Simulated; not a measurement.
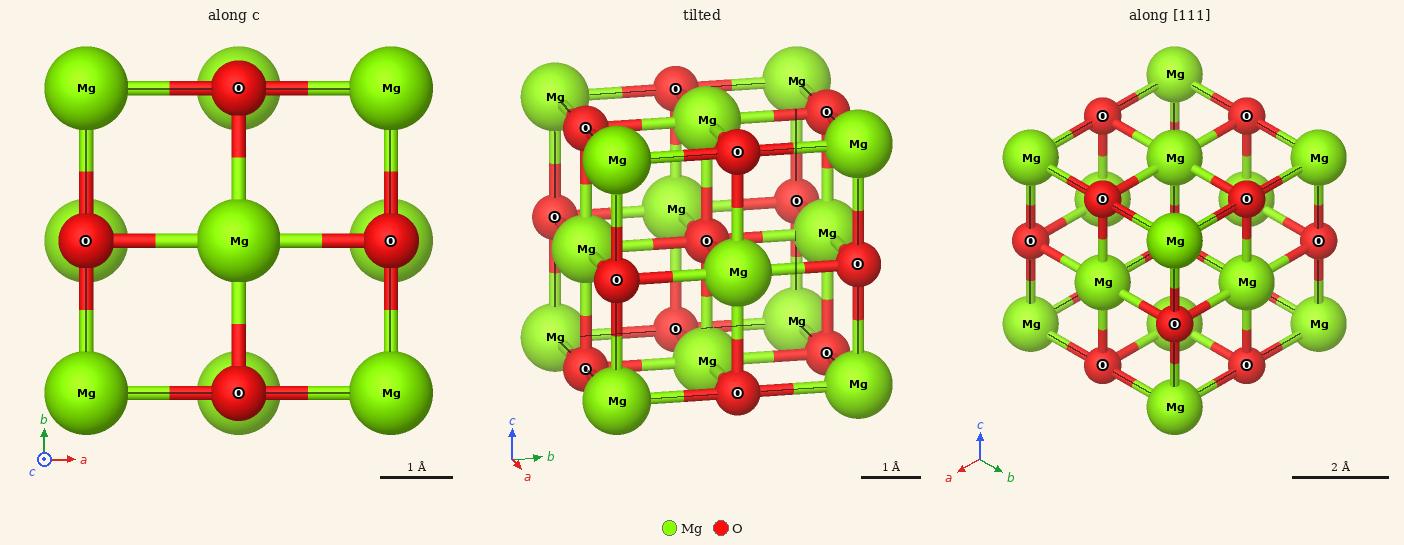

Drawn in the ball-and-stick manner and seen along the c axis, slightly off an axis and along [111]. The parallelepiped is the conventional unit cell.

Contacts drawn as bonds: Mg–O up to 2.68 Å (cut-off distances).

Work out the formula from the picture.

Answer. MgO. The cell holds 4 Mg, 4 O, counting shared atoms by their share.

State the lattice type.

Answer. Face-centred cubic.

Does the bonding give isolated units, chains, sheets or a framework?

Answer. The bonds build a three-dimensional framework.

The cell started as a structure listed in the Materials Project. The structure drawn was relaxed with the program, DFT PBE, scalar-relativistic, plane waves, PAW.

Run time: a run of the PBE cell relaxation behind this (2 atoms in its input) needed 2.6 s of wall time on 4 threads of Arm Neoverse V1, with a peak memory of 0.28 GiB. The host was shared, and the program was a development build.
